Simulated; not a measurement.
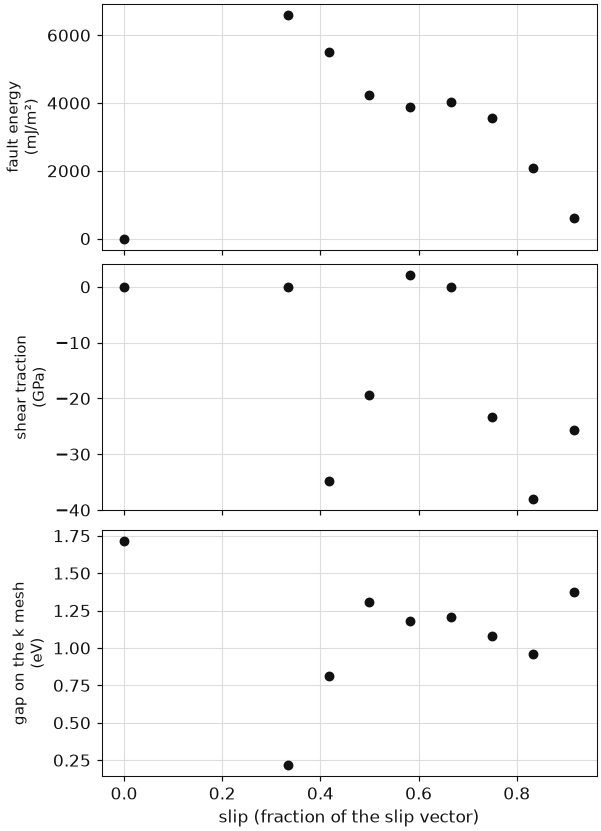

The plot gives the computed fault energy, shear traction and gap on the k mesh against slip for SiC, space group F-43m (No. 216).

Structure:
```
CELL_PARAMETERS angstrom
2.17814 -2.17814 0.00000
2.17814 0.00000 -2.17814
8.71258 8.71258 8.71258
ATOMIC_POSITIONS crystal
Si 0.00000 0.00000 0.39580
Si 0.33333 0.33333 0.22913
Si 0.66667 0.66667 0.56247
Si 0.00000 0.00000 0.89580
Si 0.33333 0.33333 0.72913
Si 0.66667 0.66667 0.06247
C 0.66667 0.66667 0.43747
C 0.00000 0.00000 0.27080
C 0.33333 0.33333 0.60413
C 0.66667 0.66667 0.93747
C 0.00000 0.00000 0.77080
C 0.33333 0.33333 0.10413
```

Computed with an electronic-structure code: rigid slide of a crystal across a plane by tilting cell vector c, one fault a cell, unrelaxed, by plane-wave density functional theory with PAW datasets, free energies less that of the undisturbed cell; scalar-relativistic. Level: r2SCAN, no spin polarisation.

- wave cutoff: 500 eV
- k mesh: 10×10×2
- occupations: Gaussian
- smearing width: 0.05 eV
- k shift: (0, 0, 0) (mesh steps)
- start: relaxed
- height of the cut: 0 (fraction of cell vector c)
- slip vector: (1, 1) (multiples of cell vectors a and b)

The points at slip 0.0833, 0.1667 and 0.2500 are left out of the plot. What values does the calculation give there?

| slip (fraction of the slip vector) | fault energy (mJ/m²) | shear traction (GPa) | gap on the k mesh (eV) |
| --- | --- | --- | --- |
| 0.0833 | 694.9 | 31.79 | 1.363 |
| 0.1667 | 2724.2 | 56.02 | 0.981 |
| 0.2500 | 5238.8 | 51.35 | 0.503 |

Time and hardware: 12 of the runs behind this (r2SCAN single point; inputs of 12 atoms) took 9.2 to 31 s of wall time each (median 20 s), on 2 threads of virtual AMD Turin (Zen 5). Launch command: `dft run input.yaml --threads 2 --pin off --max-ram 5120MiB --backend cpu --events-out ev --progress --plain --runs-dir out`. The hosts were shared, so the times are rough. The program was a development build.
